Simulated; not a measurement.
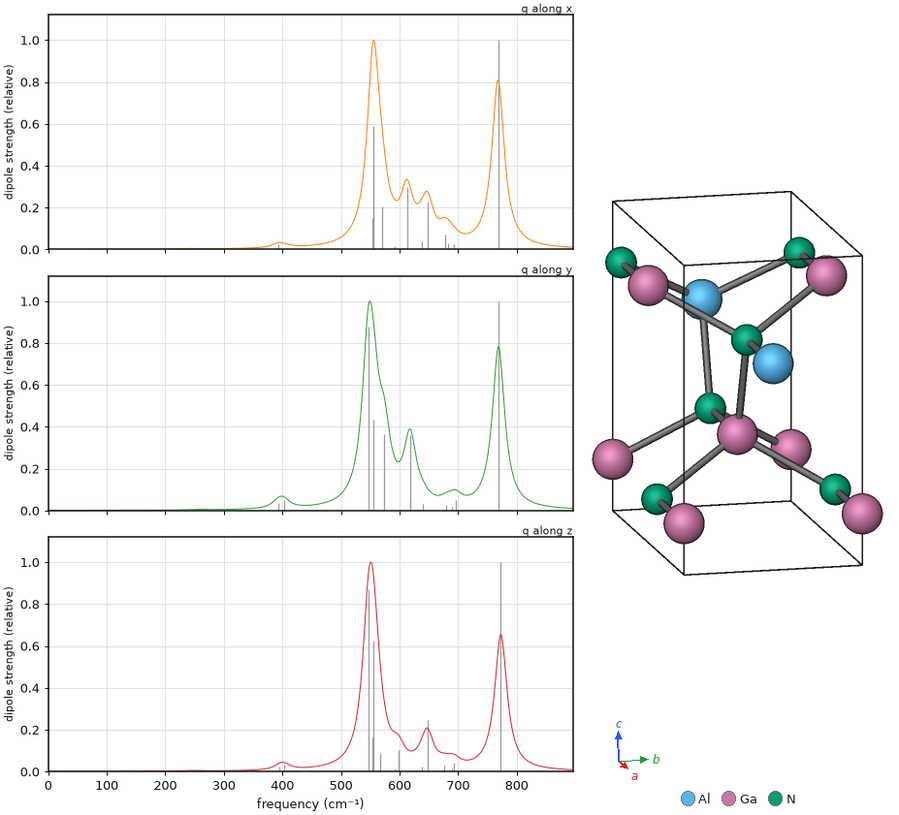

The plot gives the computed polar optical modes, transverse and longitudinal, for each direction of approach to the zone centre for AlGa₃N₄, space group Pm (No. 6). Lines are broadened by Lorentzians of 26 cm⁻¹ full width; each panel is scaled to its strongest line. The conventional cell is drawn beside the plot.

The given structure:
```
CELL_PARAMETERS angstrom
5.14234 0.00000 0.00007
0.00000 3.16500 0.00000
-0.00364 0.00000 5.47822
ATOMIC_POSITIONS crystal
Al 0.00064 0.50000 0.66737
Ga 0.49912 0.50000 0.33492
Ga 0.49905 0.00000 0.83154
Ga 0.99981 0.00000 0.16619
N 0.11966 0.50000 0.34010
N 0.11764 0.00000 0.82639
N 0.62045 0.00000 0.16621
N 0.63123 0.50000 0.66728
```

Method: optical phonons of an insulator on the approach to the zone centre along x, y and z with the field of polar modes, imaginary frequencies are negative; plane waves with PAW datasets. Level: PBEsol, no spin polarisation.

- wave cutoff: 420 eV
- k mesh: 6×8×6
- occupations: fixed
- pressure: 0 GPa

Question: Where do the polar lines stronger than 2 % of the strongest lie for each direction?

Answer: Along x the polar lines lie at 393.4, 554.1, 555.4, 555.7, 570.2, 612.7, 637.5, 647.6, 677.5, 683.2, 693.0, 768.3 cm⁻¹; along y the polar lines lie at 392.5, 402.4, 546.7, 555.5, 574.1, 617.8, 619.0, 639.2, 680.0, 696.9, 769.1 cm⁻¹; along z the polar lines lie at 395.3, 403.4, 546.8, 554.1, 555.7, 566.3, 598.0, 638.3, 647.6, 676.1, 693.6, 773.1 cm⁻¹.

Caveats: response not fully shown to be converged on the k mesh.

The computed values:

```csv
at,frequency (cm⁻¹),dipole strength ((D/Å)²/amu)
x,137.2,0
x,150.5,0.002
x,156.3,0.002
x,192.3,0.004
x,240.4,0.15
x,255.8,0.053
x,309.6,0.001
x,393.4,1.56
x,407.1,0.464
x,554.1,8.56
x,555.4,22.5
x,555.7,33.3
x,570.2,11.7
x,592.4,0.9
x,612.7,16.8
x,637.5,2.29
x,647.6,13.1
x,677.5,4.04
x,683.2,1.75
x,693.0,1.35
x,768.3,56.6
y,137.2,0
y,150.5,0.002
y,156.3,0.001
y,192.3,0.015
y,241.1,0.041
y,255.3,0.162
y,309.6,0.001
y,392.5,1.94
y,402.4,2.59
y,546.7,46.6
y,554.4,0.001
y,555.5,23.1
y,574.1,19.2
y,591.1,0.119
y,617.8,19
y,619.0,2.84
y,639.2,1.64
y,680.0,1.38
y,688.9,0.876
y,696.9,2.61
y,769.1,53
z,137.2,0
z,150.5,0.001
z,156.3,0.002
z,192.3,0.014
z,240.4,0.15
z,255.4,0.145
z,309.6,0.001
z,395.3,1.32
z,403.4,1.85
z,546.8,46.2
z,554.1,8.56
z,555.7,33.3
z,566.3,4.74
z,592.4,0.9
z,598.0,5.55
z,638.3,1.39
z,647.6,13.1
z,676.1,1.65
```
(the first 60 of 63 rows)

Time and hardware: the PBEsol phonon run behind this took 3.9 min of wall time on 4 threads of Intel Xeon 6975P-C (Granite Rapids), with a peak memory of 2.6 GiB. The command was `dft run input.yaml --threads 4 --pin off --max-ram 12288MiB --backend cpu --events-out ev --progress --plain --runs-dir out`. The host was shared, and the program was a development build.
